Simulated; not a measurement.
**Field-gradient calculation, with input and output: LaScO3 (part 2 of 2)**

The same run, continued: LaScO3 (20 atoms in the cell); DFT, PBE, plane waves, PAW, no spin polarisation; cutoff 600 eV, 4×3×4 k-mesh, Fermi–Dirac smearing of 0.02 eV. The structure derives from a Materials Project entry.

Geometry of the input (Å; fractional positions):
```
5.8035  0.0000  0.0000
0.0000  8.1023  0.0000
0.0000  0.0000  5.6851
La 0.9554  0.2500  0.0115
La 0.5446  0.7500  0.5115
La 0.4554  0.2500  0.4885
La 0.0446  0.7500  0.9885
Sc 0.5000  0.0000  0.0000
Sc 0.0000  0.0000  0.5000
Sc 0.0000  0.5000  0.5000
Sc 0.5000  0.5000  0.0000
O  0.5338  0.2500  0.8995
O  0.9662  0.7500  0.3995
O  0.0338  0.2500  0.6005
O  0.4662  0.7500  0.1005
O  0.2963  0.9465  0.7036
O  0.2037  0.0535  0.2036
O  0.7963  0.5535  0.7964
O  0.7037  0.4465  0.2964
O  0.7037  0.0535  0.2964
O  0.7963  0.9465  0.7964
O  0.2037  0.4465  0.2036
O  0.2963  0.5535  0.7036
```

Output, continued:
```
  k-point 0: bands = ["-36.9406", "-36.9380", "-36.9356", "-36.9331", "-19.9442", "-19.9150", "-19.8542", "-19.8241", "-15.7891", "-15.7581", "-15.7566", "-15.7537", "-15.7519", "-15.7283", "-15.6498", "-15.6284", "-15.6260", "-15.6245", "-15.6182", "-15.6081", "-7.0313", "-6.6239", "-6.6155", "-6.5667", "-6.4084", "-6.2909", "-6.0871", "-6.0833", "-5.8218", "-5.8017", "-5.4742", "-5.4489", "-3.6892", "-3.6767", "-3.5993", "-3.5791", "-3.5295", "-3.2888", "-3.1624", "-2.9478", "-2.8721", "-2.6207", "-2.5834", "-2.3133", "6.5167", "6.7810", "6.8048", "6.8221", "7.2904", "7.4207", "7.4858", "7.5563", "7.7230", "7.7240", "7.7740", "7.7943", "8.0121", "8.2090", "8.2508", "8.2703", "8.2844", "8.3623", "8.4231", "8.4271", "8.4277", "8.6641", "8.6741", "8.8860", "9.0102", "9.0157", "9.1094", "9.1111", "9.1223", "9.3871", "9.5335", "9.6363", "9.6706", "9.7462", "9.8846", "9.9026", "13.8386", "14.1339", "14.2371", "14.5264", "14.5829", "14.6072", "14.6916", "14.7720", "14.7782", "14.8363", "14.8450", "14.8887", "14.8956", "14.9290", "14.9351", "14.9592", "14.9960", "14.9996", "15.0065", "15.0756"]
  k-point 1: bands = ["-36.9398", "-36.9373", "-36.9363", "-36.9338", "-19.9328", "-19.9019", "-19.8675", "-19.8358", "-15.7807", "-15.7589", "-15.7393", "-15.7353", "-15.7350", "-15.7198", "-15.6592", "-15.6442", "-15.6436", "-15.6435", "-15.6201", "-15.6157", "-6.8863", "-6.8379", "-6.6063", "-6.4932", "-6.3341", "-6.2482", "-6.1691", "-6.1639", "-5.8452", "-5.7488", "-5.6796", "-5.5458", "-3.6211", "-3.6103", "-3.5799", "-3.5590", "-3.3612", "-3.0654", "-3.0326", "-2.9797", "-2.9529", "-2.6390", "-2.5939", "-2.3664", "6.7659", "6.7975", "6.7990", "6.8399", "7.2347", "7.3693", "7.4638", "7.5266", "7.6147", "7.6214", "7.8877", "7.9017", "7.9155", "7.9245", "7.9908", "8.1451", "8.1952", "8.2881", "8.2997", "8.3153", "8.6971", "8.7268", "8.7494", "8.7573", "8.9363", "9.0705", "9.0732", "9.2312", "9.2802", "9.3470", "9.3681", "9.3833", "9.5466", "9.7877", "9.8099", "9.8471", "13.9808", "14.3144", "14.3251", "14.5293", "14.5777", "14.6355", "14.6517", "14.7305", "14.7494", "14.7962", "14.8068", "14.8747", "14.8778", "14.8993", "14.9471", "14.9706", "15.0086", "15.0255", "15.0625", "15.0842"]
  k-point 2: bands = ["-36.9381", "-36.9381", "-36.9355", "-36.9355", "-19.9043", "-19.9043", "-19.8649", "-19.8649", "-15.7688", "-15.7688", "-15.7035", "-15.7035", "-15.6883", "-15.6883", "-15.6842", "-15.6842", "-15.6832", "-15.6832", "-15.6209", "-15.6209", "-6.8471", "-6.8471", "-6.5251", "-6.5251", "-6.3422", "-6.3422", "-6.0751", "-6.0751", "-5.9198", "-5.9198", "-5.7135", "-5.7135", "-3.6101", "-3.6101", "-3.3926", "-3.3926", "-3.2623", "-3.2623", "-2.8462", "-2.8462", "-2.8048", "-2.8048", "-2.5197", "-2.5197", "6.7529", "6.7529", "6.8783", "6.8783", "7.1941", "7.1941", "7.6006", "7.6006", "7.6671", "7.6671", "7.7948", "7.7948", "7.8864", "7.8864", "8.0642", "8.0642", "8.1064", "8.1064", "8.4441", "8.4441", "8.5405", "8.5405", "8.6104", "8.6104", "8.8406", "8.8406", "9.1709", "9.1709", "9.2175", "9.2175", "9.5032", "9.5032", "9.6118", "9.6118", "9.7903", "9.7903", "14.2802", "14.2802", "14.5134", "14.5134", "14.6164", "14.6164", "14.6905", "14.6905", "14.7462", "14.7462", "14.7796", "14.7796", "14.9208", "14.9208", "14.9460", "14.9460", "14.9823", "14.9823", "15.0432", "15.0432"]
  k-point 17: bands = ["-36.9374", "-36.9374", "-36.9362", "-36.9362", "-19.8951", "-19.8951", "-19.8745", "-19.8745", "-15.7607", "-15.7607", "-15.7601", "-15.7601", "-15.7221", "-15.7221", "-15.6649", "-15.6649", "-15.6208", "-15.6208", "-15.6158", "-15.6158", "-7.0583", "-7.0583", "-6.7332", "-6.7332", "-6.1145", "-6.1145", "-6.0601", "-6.0601", "-5.7971", "-5.7971", "-5.6250", "-5.6250", "-3.5234", "-3.5234", "-3.5093", "-3.5093", "-3.2890", "-3.2890", "-3.0470", "-3.0470", "-2.5308", "-2.5308", "-2.4312", "-2.4312", "6.7967", "6.7967", "6.8843", "6.8843", "6.9951", "6.9951", "7.4070", "7.4070", "7.6262", "7.6262", "7.6661", "7.6661", "7.8124", "7.8124", "8.0710", "8.0710", "8.1236", "8.1236", "8.2355", "8.2355", "8.4516", "8.4516", "8.7084", "8.7084", "9.0591", "9.0591", "9.0723", "9.0723", "9.3547", "9.3547", "9.4540", "9.4540", "9.5817", "9.5817", "9.6956", "9.6956", "14.2324", "14.2324", "14.4209", "14.4209", "14.8088", "14.8088", "14.8099", "14.8099", "14.8736", "14.8736", "14.8767", "14.8767", "14.9940", "14.9940", "14.9966", "14.9966", "15.0411", "15.0411", "15.0512", "15.0512"]
--- Löwdin populations: 20 sites ---
  site symbol       q [e]
     0     La     10.0807
     1     La     10.0807
     2     La     10.0807
     3     La     10.0807
     4     Sc      9.8547
     5     Sc      9.8547
     6     Sc      9.8547
     7     Sc      9.8547
     8      O      6.6429
     9      O      6.6429
    10      O      6.6429
    11      O      6.6429
    12      O      6.6565
    13      O      6.6565
    14      O      6.6565
    15      O      6.6565
    16      O      6.6565
    17      O      6.6565
    18      O      6.6565
    19      O      6.6565
  spilling = 0.002714 (of n_electrons = 160.000000)
```

File v_z.tsv:
```
# z_ang	v_es[eV]	v_tot[eV]
# format = dft-planar-average/11
# xc	pbe
# density_cutoff_ev	2400
# datasets	La=:simpson_from_first_knot:soft	Sc=:simpson_from_first_knot:soft	O=:simpson_from_first_knot:soft
# lattice	5.803530770	0.000000000	0.000000000
# lattice	0.000000000	8.102258310	0.000000000
# lattice	0.000000000	0.000000000	5.685060910
# sites	20
# site	57	5.544605722	2.025564577	0.065158473
# site	57	3.160690433	6.076693732	2.907688928
# site	57	2.642840337	2.025564577	2.777371982
# site	57	0.258925048	6.076693732	5.619902437
# site	21	2.901765385	0.000000000	0.000000000
# site	21	0.000000000	0.000000000	2.842530455
# site	21	0.000000000	4.051129155	2.842530455
# site	21	2.901765385	4.051129155	0.000000000
# site	8	3.097770409	2.025564577	5.113599440
# site	8	5.607525746	6.076693732	2.271068985
# site	8	0.196005024	2.025564577	3.413991925
# site	8	2.705760361	6.076693732	0.571461470
# site	8	1.719460405	7.668590443	4.000124888
# site	8	1.182304980	0.433667867	1.157594433
# site	8	4.621225790	4.484797022	4.527466477
# site	8	4.084070365	3.617461288	1.684936022
# site	8	4.084070365	0.433667867	1.684936022
# site	8	4.621225790	7.668590443	4.527466477
# site	8	1.182304980	3.617461288	1.157594433
# site	8	1.719460405	4.484797022	4.000124888
0.000000	6.137838e-1	-1.114110e1
0.118439	7.458324e-1	-1.098150e1
0.236878	1.145918e0	-1.050432e1
0.355316	1.942895e0	-9.582001e0
0.473755	3.064684e0	-8.286066e0
0.592194	4.258664e0	-6.868699e0
0.710633	5.520369e0	-5.353626e0
0.829071	6.792732e0	-3.841879e0
0.947510	7.911583e0	-2.557729e0
1.065949	8.634440e0	-1.728348e0
1.184388	8.998089e0	-1.314060e0
1.302826	9.173583e0	-1.139473e0
1.421265	9.208128e0	-1.104189e0
1.539704	9.173583e0	-1.139473e0
1.658143	8.998089e0	-1.314060e0
1.776582	8.634440e0	-1.728348e0
1.895020	7.911583e0	-2.557729e0
2.013459	6.792732e0	-3.841879e0
2.131898	5.520369e0	-5.353626e0
2.250337	4.258664e0	-6.868699e0
2.368775	3.064684e0	-8.286066e0
2.487214	1.942895e0	-9.582001e0
2.605653	1.145918e0	-1.050432e1
2.724092	7.458324e-1	-1.098150e1
2.842530	6.137838e-1	-1.114110e1
2.960969	7.458324e-1	-1.098150e1
3.079408	1.145918e0	-1.050432e1
3.197847	1.942895e0	-9.582001e0
3.316286	3.064684e0	-8.286066e0
3.434724	4.258664e0	-6.868699e0
3.553163	5.520369e0	-5.353626e0
3.671602	6.792732e0	-3.841879e0
3.790041	7.911583e0	-2.557729e0
3.908479	8.634440e0	-1.728348e0
4.026918	8.998089e0	-1.314060e0
4.145357	9.173583e0	-1.139473e0
4.263796	9.208128e0	-1.104189e0
4.382234	9.173583e0	-1.139473e0
4.500673	8.998089e0	-1.314060e0
4.619112	8.634440e0	-1.728348e0
4.737551	7.911583e0	-2.557729e0
4.855990	6.792732e0	-3.841879e0
4.974428	5.520369e0	-5.353626e0
5.092867	4.258664e0	-6.868699e0
5.211306	3.064684e0	-8.286066e0
5.329745	1.942895e0	-9.582001e0
5.448183	1.145918e0	-1.050432e1
5.566622	7.458324e-1	-1.098150e1
```

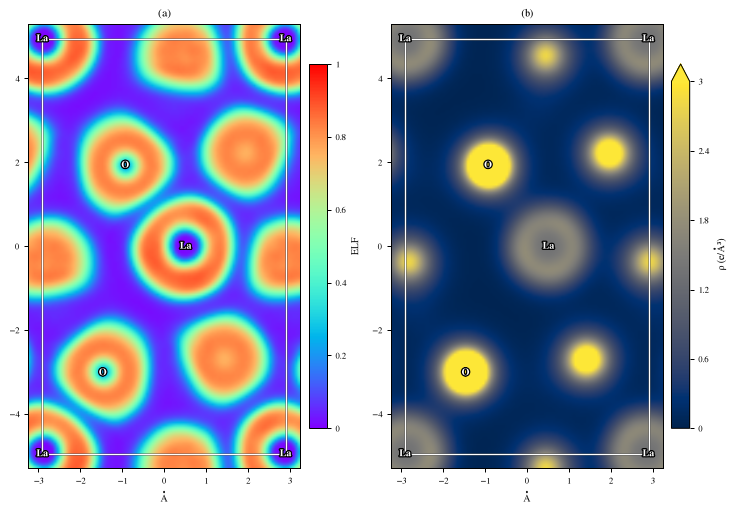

Fig. 1: (a) ELF; (b) valence charge density (pseudo) on the (011̄) plane of the conventional cell. The section cuts through La and O sites. La–O (2.41 Å): ρ at the midpoint is about 0.47 e/Å³; the ELF is about 0.25 at the midpoint. Away from the nuclei the density in this plane falls to 0.04 e/Å³ at its lowest. The strong features right at La lie inside the PAW spheres (semicore, d or f shells) and say nothing about bonding. The plotted fields are those of the smooth pseudo-waves, so they aren't physical inside the PAW spheres.

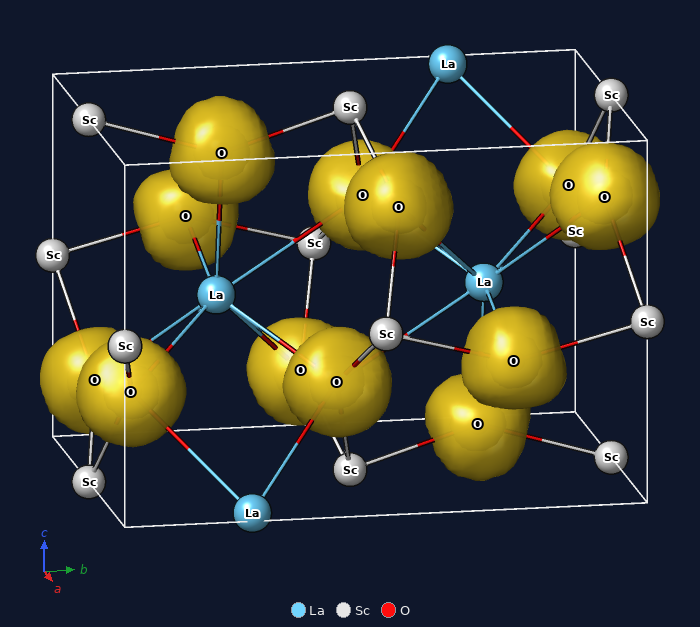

Fig. 2: Isosurface of the electron localisation function at 0.75 (yellow), seen slightly off an axis. Core shells and regions of very low density are left out. Sticks mark near contacts. The outline is the cell set on symmetry axes. Values along some short contacts: Sc–O (2.10 Å): the ELF is about 0.15 at the midpoint. La–O (2.38 Å): the ELF is about 0.25 at the midpoint.

Summary:

```csv
quantity,value
outcome,converged
space group (tolerance 0.01 Å),Pnma (62)
electrons treated,160
free energy,−40393.5425 eV
Fermi energy,11.876 eV
gap on the k-point mesh,3.94 eV
pressure,1.99 GPa
field gradient V_zz (10²¹ V/m²),"La −12.79, La −12.79, La −12.79, La −12.79, Sc 0.71, Sc 0.71, Sc 0.71, Sc 0.71 (the first 8 of 20 sites)"
largest force (length of the vector),0.015 eV/Å
hardware,"1 thread of Arm Neoverse V1, 24 GiB of memory available, shared host"
wall time,1.9 min
peak memory,1.1 GiB
```

Remarks:

Settings noted for this run: basis.ecutwfc = "600 eV". The program warns: the field gradients leave out spin–orbit coupling.
